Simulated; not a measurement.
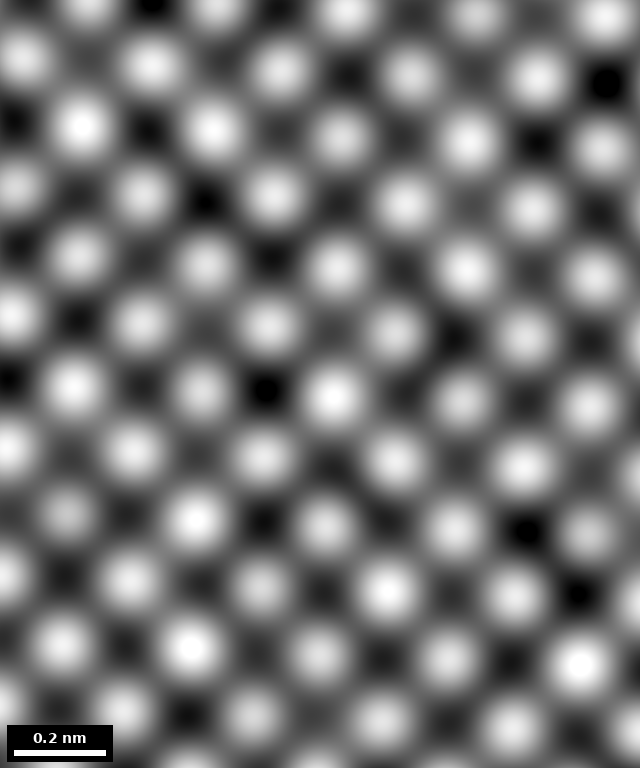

An image along [001] of one of the structures below (computed or model cells, partly hypothetical, each in its standard cell). Simulation: incoherent imaging, intensity Z^1.8 per atom, probe width 1.28 Å, thin sample. The probe carries 25 % of its weight in a tail 2.5 times as wide. The display is stretched by a gamma of 0.8; percentages refer to the linear signal. The speckle of an amorphous layer was added.

A. Si
Space group Pm-3n (No. 223). a = 4.915 Å, b = 4.915 Å, c = 4.915 Å, α = 90.00°, β = 90.00°, γ = 90.00°
| atom | site | symmetry | x | y | z |
| --- | --- | --- | --- | --- | --- |
| Si | 2a | m-3. | 0.0000 | 0.0000 | 0.0000 |
| Si | 6c | -4m.2 | 0.2500 | 0.0000 | 0.5000 |

B. Mo
Space group Fm-3m (No. 225). a = 4.003 Å, b = 4.003 Å, c = 4.003 Å, α = 90.00°, β = 90.00°, γ = 90.00°
```csv
atom,site,symmetry,x,y,z
Mo,4a,m-3m,0.0000,0.0000,0.0000
```

C. Mo
Space group Fddd:1 (No. 70). a = 2.640 Å, b = 5.432 Å, c = 8.876 Å, α = 90.00°, β = 90.00°, γ = 90.00°
```
atom  site  symmetry       x       y       z
  Mo    8b       222  0.7500  0.7500  0.7500
```

D. Mo
Space group Im-3m (No. 229). a = 3.153 Å, b = 3.153 Å, c = 3.153 Å, α = 90.00°, β = 90.00°, γ = 90.00°
```
atom  site  symmetry       x       y       z
  Mo    2a      m-3m  0.0000  0.0000  0.0000
```

> Which structure was imaged?

B, Mo. Along [001] the projected cells are A 4.91 × 4.91 Å, 90°; B 2.00 × 2.00 Å, 90°; C 1.32 × 1.51 Å, 116°; D 2.23 × 2.23 Å, 90°. The image repeats as B does.

Structure B: the end point of a relaxation with DFT, PBE, plane waves (420 eV) with PAW, scalar-relativistic; the starting structure was generated, so it need not be a known form of this composition.

Run times: 4 timed runs behind this needed 2.3 s to 9.4 min of wall time each, on 1 to 2 threads of Intel Xeon Platinum 8259CL (Skylake/Cascade Lake), where recorded. For example: PBE relaxation, 8.8 s on one thread. Launch command of the longest: `dft run input.yaml --threads 1 --pin off --max-ram 3584MiB --backend cpu --events-out ev --progress --plain --runs-dir out`. Some hosts were shared with other jobs. The program was a development build.
